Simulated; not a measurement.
# Run report: W₉Si₁₇, geometry relaxation (part 3 of 3)

W₉Si₁₇ (defect cell, 26 atoms in the cell); DFT, PBE, plane waves, PAW, no spin polarisation; cutoff 349.7 eV, 4×4×4 k-mesh, Gaussian smearing of 0.1 eV. The structure derives from an entry of the Crystallography Open Database. The settings are looser than a standard set-up, so the numbers are not reference values.

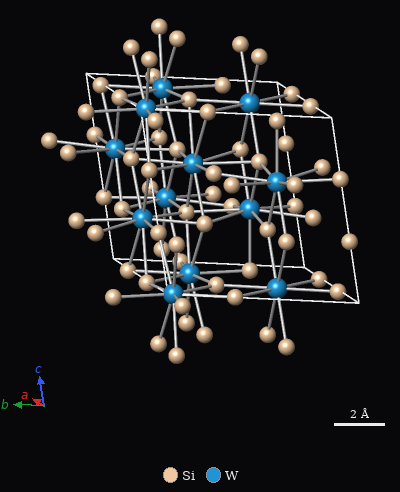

The geometry at step 6 of the log (ball-and-stick view of the cell of the calculation, seen at an oblique angle; bonded neighbours outside the cell are drawn too).

## The program's output, continued
```
  k-point 12: bands = ["-57.9103", "-57.9103", "-57.9020", "-57.8979", "-57.8858", "-57.8820", "-57.8820", "-57.8772", "-57.5431", "-21.7003", "-21.7003", "-21.6779", "-21.6705", "-21.6593", "-21.6593", "-21.5742", "-21.5601", "-21.5601", "-21.5429", "-21.5340", "-21.5340", "-21.5180", "-21.5174", "-21.5141", "-21.5114", "-21.4978", "-21.4739", "-21.4686", "-21.4686", "-21.4653", "-21.4653", "-21.4636", "-21.4614", "-21.3198", "-21.3198", "-21.0432", "-13.0626", "-12.8176", "-12.8176", "-12.7815",
      "-12.7815", "-12.7586", "-12.6125", "-12.6013", "-12.5622", "-12.5164", "-12.5164", "-12.4254", "-12.4254", "-12.3820", "-12.2434", "-12.2434", "-12.2216", "-12.1924", "-12.1596", "-12.1596", "-12.1346", "-12.1113", "-12.0864", "-12.0864", "-12.0464", "-11.9375", "-11.9334", "-11.9334", "-11.6689", "-11.6136", "-11.5823", "-11.5749", "-11.5749", "-11.5487", "-11.5487", "-11.4392", "-11.3739", "-11.3614", "-11.3299", "-11.2359", "-11.2326", "-11.2326", "-11.1786", "-11.1343",
      "-11.1154", "-11.1154", "-11.0803", "-11.0166", "-10.9649", "-10.9181", "-10.9135", "-10.8758", "-10.8237", "-10.8237", "-10.7639", "-10.7008", "-10.6066", "-10.6066", "-10.4712", "-10.3235", "-10.3235", "-10.1398", "-10.1398", "5.4908", "5.4908", "5.8339", "5.9751", "8.0775", "8.2949", "8.3379", "8.3379", "8.5107", "8.5107", "8.7049", "8.9864", "9.2609", "9.7625", "9.7773", "9.7773", "10.5689", "11.5932", "11.5932", "12.1075", "12.1736",
      "12.6090", "12.6090", "12.6460", "12.6977", "12.6977", "13.0526", "13.1454", "13.3231", "13.3997", "13.8935", "13.8935", "14.3637", "14.4184", "14.4529", "14.4529", "14.7949", "14.7949", "14.9160", "14.9570", "14.9570", "15.1619", "15.1619", "15.1659", "15.2132", "15.2358", "15.3060", "15.4035", "15.4035", "15.4072", "15.4617", "15.4617", "15.5043", "15.9665", "15.9995", "16.2022", "16.4266", "16.4581", "16.4581", "16.7139", "16.8135",
      "16.8135", "17.3503", "17.9470", "18.2335", "18.8516", "18.8516", "19.2128", "19.3386", "19.4844", "19.4844", "19.8611", "20.0496", "20.0639", "20.0992", "20.0992", "20.3447", "20.3745", "20.3745", "20.5324", "20.6098", "20.8524", "21.2646", "21.2646", "21.5673", "21.5844", "21.5844", "21.7690", "21.7697", "21.8944", "21.8969", "22.0297", "22.0297"]
--- Relaxed structure (9 steps of the walk, 8 accepted, 0 SCFs on fresh bases) ---
  F+E_penalty+E_count = -170898.62385616 eV   max|allowed force component| = 6.564e-3 eV/Å
  atoms:
    - { symbol: Si, position: [0.663064601828194, 0.33333333333333326, 0.6873618667316028] }
    - { symbol: Si, position: [0.3504264685597969, 0.33333333333333326, 0.31263813326839707] }
    - { symbol: Si, position: [0.9990879429712402, 0.00027524432310505054, 0.3330580890102282] }
    - { symbol: Si, position: [0.6630646018281939, 0.02069520006493636, 1.0] }
    - { symbol: Si, position: [0.33214603198146864, 0.00027524432310510605, 0.6669419109897716] }
    - { symbol: Si, position: [0.9990879429712403, 0.6663914223435614, 0.6669419109897716] }
    - { symbol: Si, position: [0.6660298539610119, 0.6663914223435615, 0.33305808901022826] }
    - { symbol: Si, position: [0.35042646855979703, 0.6459714666017303, 0.0] }
    - { symbol: Si, position: [0.003602064838472252, 0.6459714666017304, 1.0] }
    - { symbol: Si, position: [0.6675787236954263, 0.6663914223435614, 0.6669419109897716] }
    - { symbol: Si, position: [0.3345206346851979, 0.6663914223435615, 0.33305808901022826] }
    - { symbol: Si, position: [0.003602064838472363, 0.33333333333333326, 0.31263813326839707] }
    - { symbol: Si, position: [0.8333333333333331, 0.33333333333333326, 0.0] }
    - { symbol: Si, position: [0.31624019810686943, 0.33333333333333326, 0.6873618667316028] }
    - { symbol: Si, position: [0.0006368127056541883, 1.000275244323105, 0.6669419109897718] }
    - { symbol: Si, position: [0.6675787236954263, 1.0002752443231049, 0.3330580890102281] }
    - { symbol: Si, position: [0.3162401981068693, 1.0206952000649363, 0.0] }
    - { symbol: W, position: [0.650075744358522, 0.6998485112829558, 0.0] }
    - { symbol: W, position: [0.33333333333333326, 0.677612953093321, 0.655720380240012] }
    - { symbol: W, position: [-0.010946286426654739, 0.6776129530933213, 0.344279619759988] }
    - { symbol: W, position: [0.650075744358522, 0.33333333333333326, 0.3665151779496225] }
    - { symbol: W, position: [0.33333333333333326, 0.33333333333333326, 0.0] }
    - { symbol: W, position: [0.016590922308144462, 0.3333333333333333, 0.6334848220503775] }
    - { symbol: W, position: [0.6776129530933211, 0.9890537135733455, 0.6557203802400122] }
    - { symbol: W, position: [0.33333333333333337, 0.9890537135733453, 0.3442796197599878] }
    - { symbol: W, position: [1.0165909223081446, 0.9668181553837107, 1.0] }
```

## Trajectory as extended XYZ (Å, eV, eV/Å), 4 of the 9 frames kept, from step=1 to step=9
```
26
Lattice="0.0000 0.0000 -7.8668 -4.8435 -4.8435 -3.9334 -4.8435 4.8435 -3.9334" Properties=species:S:1:pos:R:3:forces:R:3 step=1 energy=-170890.61653
Si   -4.8435    1.6145   -9.1682   -0.3963   0.3963  -0.3589
Si   -3.2290    0.0000   -5.2348    0.3963  -0.3963  -0.3589
Si   -1.6145    1.6145   -9.1682    0.0000  -0.4437  -0.0110
Si   -4.8435    4.8435   -9.1682   -0.3963  -0.3963  -0.3589
Si   -3.2290    3.2290   -5.2348   -0.4437   0.0000  -0.0110
Si   -6.4580    0.0000  -13.1016    0.0000   0.4437  -0.0110
Si   -4.8435   -1.6145   -9.1682    0.4437   0.0000  -0.0110
Si   -3.2290   -3.2290   -5.2348    0.3963   0.3963  -0.3589
Si   -8.0725    1.6145   -6.5655    0.3963   0.3963   0.3589
Si   -6.4580    0.0000  -10.4989    0.0000   0.4437   0.0110
Si   -4.8435   -1.6145   -6.5655    0.4437   0.0000   0.0110
Si   -3.2290    0.0000   -2.6320    0.3963  -0.3963   0.3589
Si   -1.6145   -1.6145   -7.8668    0.0000   0.0000   0.0000
Si   -4.8435    1.6145   -6.5655   -0.3963   0.3963   0.3589
Si   -8.0725   -1.6145   -6.5655   -0.4437   0.0000   0.0110
Si   -6.4580   -3.2290  -10.4989    0.0000  -0.4437   0.0110
Si   -4.8435   -4.8435   -6.5655   -0.3963  -0.3963   0.3589
W    -3.2290   -3.2290   -7.8668   -2.4931  -2.4931   0.0000
W    -6.4580    0.0000   -7.8668    0.0000  -0.5073   0.0000
W    -4.8435   -1.6145   -3.9334   -0.5073   0.0000   0.0000
W    -3.2290    0.0000   -7.8668   -2.4931   2.4931   0.0000
W    -1.6145   -1.6145   -3.9334    0.0000   0.0000   0.0000
W    -4.8435    1.6145   -3.9334    2.4931  -2.4931   0.0000
W    -8.0725   -1.6145  -11.8002    0.5073   0.0000   0.0000
W    -6.4580   -3.2290   -7.8668    0.0000   0.5073   0.0000
W    -9.6870    0.0000  -15.7337    2.4931   2.4931   0.0000
26
Lattice="0.0000 0.0000 -7.8668 -4.8435 -4.8435 -3.9334 -4.8435 4.8435 -3.9334" Properties=species:S:1:pos:R:3:forces:R:3 step=4 energy=-170898.36343
Si   -4.9168    1.6878   -9.2030   -0.0692   0.0692  -0.1395
Si   -3.1557   -0.0733   -5.2696    0.0692  -0.0692  -0.1395
Si   -1.6145    1.5698   -9.1765    0.0000   0.3122  -0.0356
Si   -4.9168    4.7702   -9.2030   -0.0692  -0.0692  -0.1395
Si   -3.2737    3.2290   -5.2430    0.3122   0.0000  -0.0356
Si   -6.4580    0.0447  -13.1099    0.0000  -0.3122  -0.0356
Si   -4.7988   -1.6145   -9.1765   -0.3122   0.0000  -0.0356
Si   -3.1557   -3.1557   -5.2696    0.0692   0.0692  -0.1395
Si   -7.9992    1.6878   -6.5307    0.0692   0.0692   0.1395
Si   -6.4580    0.0447  -10.4906    0.0000  -0.3122   0.0356
Si   -4.7988   -1.6145   -6.5572   -0.3122   0.0000   0.0356
Si   -3.1557   -0.0733   -2.5972    0.0692  -0.0692   0.1395
Si   -1.6145   -1.6145   -7.8668    0.0000   0.0000   0.0000
Si   -4.9168    1.6878   -6.5307   -0.0692   0.0692   0.1395
Si   -8.1172   -1.6145   -6.5572    0.3122   0.0000   0.0356
Si   -6.4580   -3.2737  -10.4906    0.0000   0.3122   0.0356
Si   -4.9168   -4.9168   -6.5307   -0.0692  -0.0692   0.1395
W    -3.3741   -3.3741   -7.8668   -0.2990  -0.2990   0.0000
W    -6.4580   -0.1299   -7.8668    0.0000   2.9069   0.0000
W    -4.9734   -1.6145   -3.9334    2.9069   0.0000   0.0000
W    -3.3741    0.1451   -7.8668   -0.2990   0.2990   0.0000
W    -1.6145   -1.6145   -3.9334    0.0000   0.0000   0.0000
W    -4.6984    1.4694   -3.9334    0.2990  -0.2990   0.0000
W    -7.9426   -1.6145  -11.8002   -2.9069   0.0000   0.0000
W    -6.4580   -3.0991   -7.8668    0.0000  -2.9069   0.0000
W    -9.5419    0.1451  -15.7337    0.2990   0.2990   0.0000
26
Lattice="0.0000 0.0000 -7.8668 -4.8435 -4.8435 -3.9334 -4.8435 4.8435 -3.9334" Properties=species:S:1:pos:R:3:forces:R:3 step=6 energy=-170898.59854
Si   -4.9383    1.7093   -9.2255   -0.0168   0.0168  -0.0238
Si   -3.1342   -0.0948   -5.2921    0.0168  -0.0168  -0.0238
Si   -1.6145    1.5962   -9.1709    0.0000   0.1653  -0.0373
Si   -4.9383    4.7487   -9.2255   -0.0168  -0.0168  -0.0238
Si   -3.2473    3.2290   -5.2375    0.1653   0.0000  -0.0373
Si   -6.4580    0.0183  -13.1043    0.0000  -0.1653  -0.0373
Si   -4.8252   -1.6145   -9.1709   -0.1653   0.0000  -0.0373
Si   -3.1342   -3.1342   -5.2921    0.0168   0.0168  -0.0238
Si   -7.9777    1.7093   -6.5082    0.0168   0.0168   0.0238
Si   -6.4580    0.0183  -10.4962    0.0000  -0.1653   0.0373
Si   -4.8252   -1.6145   -6.5627   -0.1653   0.0000   0.0373
Si   -3.1342   -0.0948   -2.5747    0.0168  -0.0168   0.0238
Si   -1.6145   -1.6145   -7.8668    0.0000   0.0000   0.0000
Si   -4.9383    1.7093   -6.5082   -0.0168   0.0168   0.0238
Si   -8.0908   -1.6145   -6.5627    0.1653   0.0000   0.0373
Si   -6.4580   -3.2473  -10.4962    0.0000   0.1653   0.0373
Si   -4.9383   -4.9383   -6.5082   -0.0168  -0.0168   0.0238
W    -3.3920   -3.3920   -7.8668    0.1771   0.1771   0.0000
W    -6.4580   -0.1121   -7.8668    0.0000   0.9474   0.0000
W    -4.9556   -1.6145   -3.9334    0.9474   0.0000   0.0000
W    -3.3920    0.1630   -7.8668    0.1771  -0.1771   0.0000
W    -1.6145   -1.6145   -3.9334    0.0000   0.0000   0.0000
W    -4.6805    1.4515   -3.9334   -0.1771   0.1771   0.0000
W    -7.9604   -1.6145  -11.8002   -0.9474   0.0000   0.0000
W    -6.4580   -3.1169   -7.8668    0.0000  -0.9474   0.0000
W    -9.5240    0.1630  -15.7337   -0.1771  -0.1771   0.0000
26
Lattice="0.0000 0.0000 -7.8668 -4.8435 -4.8435 -3.9334 -4.8435 4.8435 -3.9334" Properties=species:S:1:pos:R:3:forces:R:3 step=9 energy=-170898.62386
Si   -4.9437    1.7147   -9.2310    0.0029  -0.0029  -0.0026
Si   -3.1288   -0.1002   -5.2976   -0.0029   0.0029  -0.0026
Si   -1.6145    1.6118   -9.1708    0.0000   0.0062  -0.0066
Si   -4.9437    4.7433   -9.2310    0.0029   0.0029  -0.0026
Si   -3.2317    3.2290   -5.2374    0.0062   0.0000  -0.0066
Si   -6.4580    0.0027  -13.1042    0.0000  -0.0062  -0.0066
Si   -4.8408   -1.6145   -9.1708   -0.0062   0.0000  -0.0066
Si   -3.1288   -3.1288   -5.2976   -0.0029  -0.0029  -0.0026
Si   -7.9723    1.7147   -6.5026   -0.0029  -0.0029   0.0026
Si   -6.4580    0.0027  -10.4963    0.0000  -0.0062   0.0066
Si   -4.8408   -1.6145   -6.5629   -0.0062   0.0000   0.0066
Si   -3.1288   -0.1002   -2.5692   -0.0029   0.0029   0.0026
Si   -1.6145   -1.6145   -7.8668    0.0000   0.0000   0.0000
Si   -4.9437    1.7147   -6.5026    0.0029  -0.0029   0.0026
Si   -8.0752   -1.6145   -6.5629    0.0062   0.0000   0.0066
Si   -6.4580   -3.2317  -10.4963    0.0000   0.0062   0.0066
Si   -4.9437   -4.9437   -6.5026    0.0029   0.0029   0.0026
W    -3.3897   -3.3897   -7.8668    0.0052   0.0052   0.0000
W    -6.4580   -0.1060   -7.8668    0.0000  -0.0048   0.0000
W    -4.9495   -1.6145   -3.9334   -0.0048   0.0000   0.0000
W    -3.3897    0.1607   -7.8668    0.0052  -0.0052   0.0000
W    -1.6145   -1.6145   -3.9334    0.0000   0.0000   0.0000
W    -4.6828    1.4538   -3.9334   -0.0052   0.0052   0.0000
W    -7.9665   -1.6145  -11.8002    0.0048   0.0000   0.0000
W    -6.4580   -3.1230   -7.8668    0.0000   0.0048   0.0000
W    -9.5263    0.1607  -15.7337   -0.0052  -0.0052   0.0000
```

## Key numbers

| quantity | value |
| --- | --- |
| outcome | converged |
| electrons treated | 320 |
| free energy | −170898.6239 eV |
| Fermi energy | 17.248 eV |
| gap on the k-point mesh | none (metallic) |
| pressure | 1.74 GPa |
| final volume | 369.10 Å³ |
| largest force (length of the vector) at the end | 0.009 eV/Å |
| hardware | 4 threads of Intel Xeon @ 2.30GHz, 28 GiB of memory available, shared host |
| wall time | 1.8 min (CPU time 6.8 min) |
| peak memory | 1.8 GiB |

## Remarks

Settings noted for this run: basis.ecutrho_ratio set to 9; hamiltonian.pseudopotentials set to {"kind": "paw", "source": "dft"}; basis.ecutwfc set to 25.7 Ry (from 420). These settings are looser than, or depart from, a standard set-up, so the numbers are not reference values for this system. The program warns: the cutoff is below the recommended one; the SCF threshold is looser than advised for the printed stress. Spin–orbit coupling is left out, which matters for W.
